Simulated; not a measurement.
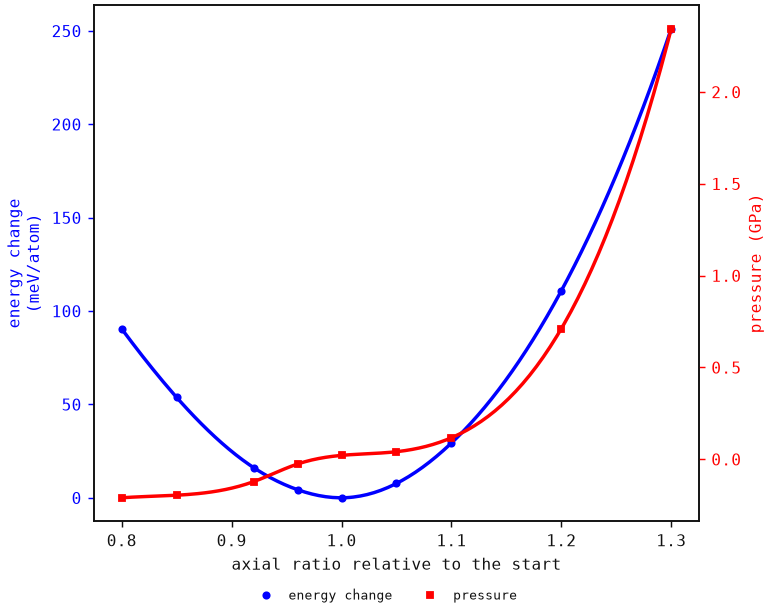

The figure shows the energy change and pressure against relative axial ratio for TiAl, space group P4/mmm (No. 123).

Starting cell:
```yaml
crystal:
  lattice:
    - [2.82209, 0.00000, 0.00000]
    - [0.00000, 2.82209, 0.00000]
    - [0.00000, 0.00000, 4.07677]
  atoms:
    - { symbol: Ti, position: [0.00000, 0.00000, 0.00000] }
    - { symbol: Al, position: [0.50000, 0.50000, 0.50000] }
```

Method: deformation of a crystal at fixed volume, lengths along the axis scaled against those across it, fractional coordinates fixed, by plane-wave density functional theory with PAW datasets, free energies less that of the undisturbed cell, pressure positive in compression; scalar-relativistic. Level: PBE, no spin polarisation.

wave cutoff 420 eV; k mesh 24×24×16; occupations Gaussian; smearing width 0.15 eV; k shift (0, 0, 0) (mesh steps); start relaxed; path tetragonal; axis direction (0, 0, 1) (Cartesian unit vector).

### Where does the curve of the energy change have its lowest point?

The lowest computed point is at relative axial ratio 1.00 (0 meV/atom).

### Read off the course of the pressure.

It rises from −0.210 GPa at relative axial ratio 0.80 to 2.344 GPa at 1.30, and changes sign near 0.98.

Limits of the calculation: the atomic fractions, and in a volume scan the shape, are frozen while scaling, which makes layered, chain and framework solids too stiff.

The computed values:

```tsv
axial ratio relative to the start	energy change (meV/atom)	pressure (GPa)
0.80	90	-0.210
0.85	54	-0.196
0.92	16	-0.122
0.96	4	-0.026
1.00	0	0.021
1.05	8	0.041
1.10	29	0.117
1.20	111	0.711
1.30	251	2.344
```

Timing: 9 of the runs behind this (PBE single point; inputs of 2 atoms) needed 8.5 to 13 s of wall time each (median 9.1 s), on one thread of Intel Xeon 6975P-C (Granite Rapids). Launch command: `dft run input.yaml --threads 1 --pin off --max-ram 2560MiB --backend cpu --events-out ev --progress --plain --runs-dir out`. The hosts were shared, so the times are rough. The program was a development build.
